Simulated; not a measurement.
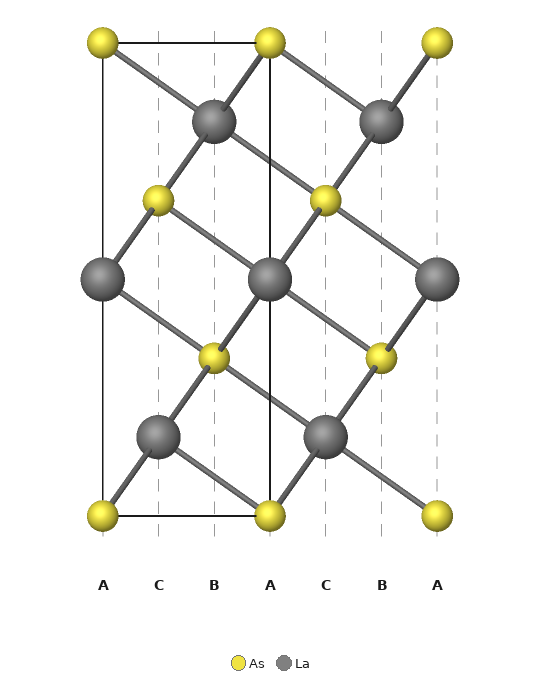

The picture looks along a close-packed row of the hexagonal mesh; [111] points upwards. The dashed lines mark the three columns A (0, 0), B (1/3, 2/3) and C (2/3, 1/3). The box is the hexagonal cell of the face-centred cubic lattice. The sequence starts with the first layer at or above the cell's origin.

LaAs: coordinates from a relaxation (final pressure about 5 GPa) with the program, DFT, PAW plane waves, pbe.

Question: Give the sequence of layers in one repeat, with element and column.

Answer: As(A) – La(C) – As(B) – La(A) – As(C) – La(B) (six layers in 10.49 Å).

Question: How are the As layers alone stacked?

Answer: As layers alone: ABC, the cubic close-packed type.

Question: Which positions between or in the As layers do the other atoms fill?

Answer: La: three octahedral sites, counted in one hexagonal cell.

Time and hardware: the run behind this (2 atoms in its input) took 22 s (wall time) on 2 threads (processor not recorded). Command: `dft run input.yaml --threads 2 --pin off --max-ram 2560MiB --backend cpu --events-out ev --progress --plain --runs-dir out`. The program was a development build.
